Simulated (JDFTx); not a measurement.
**Energy of Nb along an even scaling of the cell**

System: Nb (Im-3m, 1 atom in the cell).
Method: Kohn-Sham DFT of a periodic cell, PBE, PseudoDojo-SR-PBE-0.5-standard, no spin polarisation (JDFTx 1.7.0 (patched build)).

The 7 runs differ only in the geometry, by an even scaling of the cell at fixed fractional positions. The structure derives from an entry of the Crystallography Open Database.

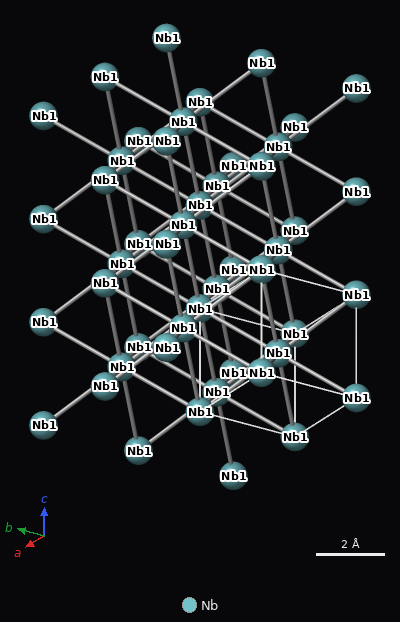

Figure 1. The structure of run 4 (ball-and-stick view of the cell 2 times as large as that of the calculation, set on its symmetry axes, repeated 2 × 2 × 3, seen at an oblique angle; atoms are numbered from 1 in the order of the input).

**Input of run 4**
```
lattice \
   -3.1444097851     3.1444097851     3.1444097851 \
    3.1444097851    -3.1444097851     3.1444097851 \
    3.1444097851     3.1444097851    -3.1444097851
coords-type Lattice
ion Nb     0.0000000000     0.0000000000     0.0000000000 1

ion-species pseudo/Nb.upf
elec-cutoff 41
elec-ex-corr gga-PBE
kpoint-folding 11 11 11
elec-smearing Fermi 0.0018374661
elec-n-bands 12
electronic-SCF nIterations 100 energyDiffThreshold 1e-08
electronic-minimize nIterations 30 energyDiffThreshold 1e-7
forces-output-coords Cartesian

dump-name run.$VAR
dump End Ecomponents EigStats BandEigs Kpoints Forces Stress
```

Command:
```bash
jdftx -c 1 -i Nb.in -o Nb.out
```

Run 6 differs from it as follows:
```diff
-   -3.1444097851     3.1444097851     3.1444097851 \
-    3.1444097851    -3.1444097851     3.1444097851 \
-    3.1444097851     3.1444097851    -3.1444097851
+   -3.1857883432     3.1857883432     3.1857883432 \
+    3.1857883432    -3.1857883432     3.1857883432 \
+    3.1857883432     3.1857883432    -3.1857883432
```

**Results, with one run withheld**

```tsv
run	volume per atom (Å³)	free energy per atom, from the lowest run given (meV)	pressure (GPa)
1	17.322	25.45	9.52
2	17.691	8.21	5.43
3	18.060	0.00	1.67
4	18.428	0.10	−1.79
5	18.797	7.84	−4.97
6	19.165	?	?
7	19.534	43.64	−10.48
```

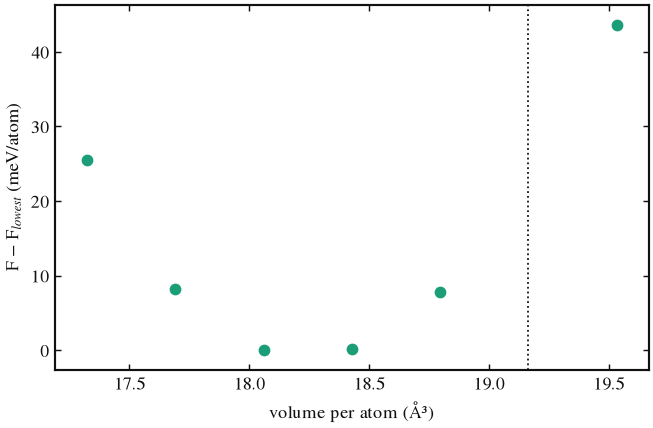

Figure 2. Free energy per atom of the runs given; the dotted line marks run 6.

Fit the runs given and predict run 6.

A cubic polynomial in V^(−2/3) (the Birch–Murnaghan form), fitted to the 6 runs given, misses them by at most 0.01 meV per atom. With x = V^(−2/3) − 0.14410 Å⁻², it reads F = −0.87879 − 480.08 x + 1.0531e+06 x² − 2.754e+06 x³ (meV per atom). At run 6 it gives 22.51 meV per atom, and the run itself gives 22.56. The slope of the fit gives a pressure −dF/dV of −7.82 GPa there, and the run prints −7.86 GPa. The fit has its minimum at 18.238 Å³ per atom, where V d²F/dV² gives 171 GPa: the bulk modulus at this level, since symmetry fixes the shape and the positions.

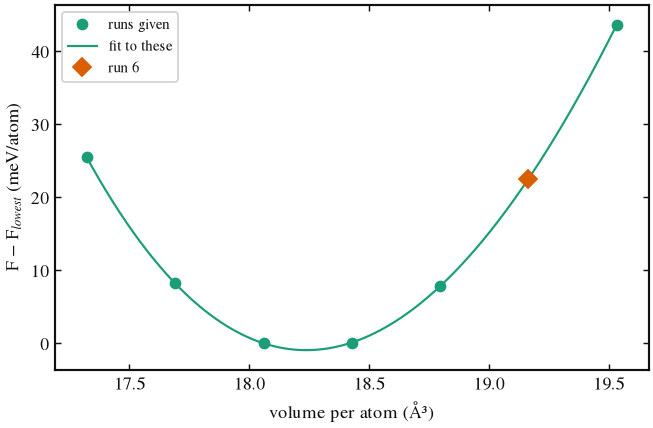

Figure 3. The fit and the withheld run.

**Some lines of the output (run 6)**
```
[...]
unit cell volume = 129.333
     Etot =      -57.4471000987054765
        F =      -57.4476227051883725
	HOMO-LUMO gap: +0.000688
	Optical gap  : +0.003557 at state 6 ( [ +0.000000 +0.090909 +0.090909 ] spin 0 )
```

Run times: 7 timed runs behind this (PBE equation of state) took 15 to 26 s of wall time each (median 15 s), on one thread of Arm Neoverse V2. The hosts were shared, so the times are rough.
